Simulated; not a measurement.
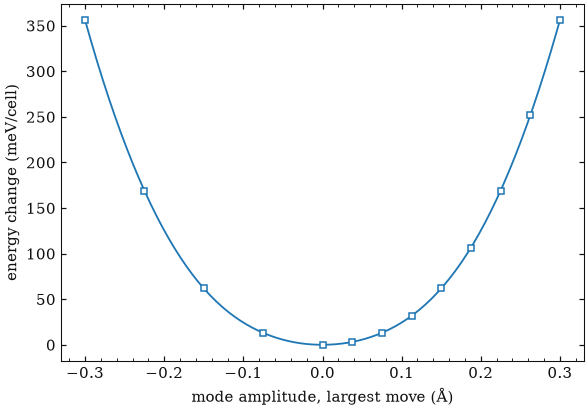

**Figure.** Energy change against mode amplitude for Ti₃Al₅, space group P4/mmm (No. 123).

The points at mode amplitude −0.225, −0.075, 0.15 and 0.3 follow from computed ones by symmetry.

The energy rises on both sides of the starting structure, which is therefore the lowest of these points. The energy change is 356.1 meV/cell at mode amplitude −0.3000 Å and 356.1 meV/cell at 0.3000 Å; the lowest computed point is at mode amplitude 0.0000 Å (0.0 meV/cell), in a single well. The harmonic force constant k (E = k x²/2 near the start) is 4.33 eV/Å². The phonon wavenumber is 123 cm⁻¹.

Method: a normal mode of the cell frozen into a crystal at growing amplitude, by plane-wave density functional theory with PAW datasets, free energies less that of the undisturbed cell; scalar-relativistic. Level: PBEsol, no spin polarisation.

- wave cutoff: 420 eV
- k mesh: 10×10×6
- occupations: Gaussian
- smearing width: 0.15 eV
- k shift: (0, 0, 0) (mesh steps)
- start: relaxed

Structure:
```yaml
crystal:
  lattice:
    - [3.88330, 0.00000, 0.00000]
    - [0.00000, 3.88330, 0.00000]
    - [0.00000, 0.00000, 8.29688]
  atoms:
    - { symbol: Ti, position: [0.00000, 0.00000, 0.50000] }
    - { symbol: Ti, position: [0.50000, 0.50000, 0.00000] }
    - { symbol: Ti, position: [0.50000, 0.50000, 0.50000] }
    - { symbol: Al, position: [0.00000, 0.50000, 0.25235] }
    - { symbol: Al, position: [0.00000, 0.50000, 0.74765] }
    - { symbol: Al, position: [0.50000, 0.00000, 0.25235] }
    - { symbol: Al, position: [0.50000, 0.00000, 0.74765] }
    - { symbol: Al, position: [0.00000, 0.00000, 0.00000] }
```

Displacement pattern for amplitude 1 (x, y, z for each atom, in the order of the cell):
```csv
atom,x,y,z
Ti1,0.00,0.00,-0.10
Ti2,0.00,0.00,-0.78
Ti3,0.00,0.00,1.00
Al4,0.00,0.00,-0.08
Al5,0.00,0.00,-0.08
Al6,0.00,0.00,-0.08
Al7,0.00,0.00,-0.08
Al8,0.00,0.00,0.13
```

Run times: 9 of the runs behind this (PBEsol single point; inputs of 8 atoms) needed 7.4 to 15 s of wall time each (median 13 s), on 2 threads of Intel Xeon 6975P-C (Granite Rapids) or Intel Xeon Platinum 8375C (Ice Lake). Launch command: `dft run input.yaml --threads 2 --pin off --max-ram 5120MiB --backend cpu --events-out ev --progress --plain --runs-dir out`. The hosts were shared, so the times are rough. The program was a development build.
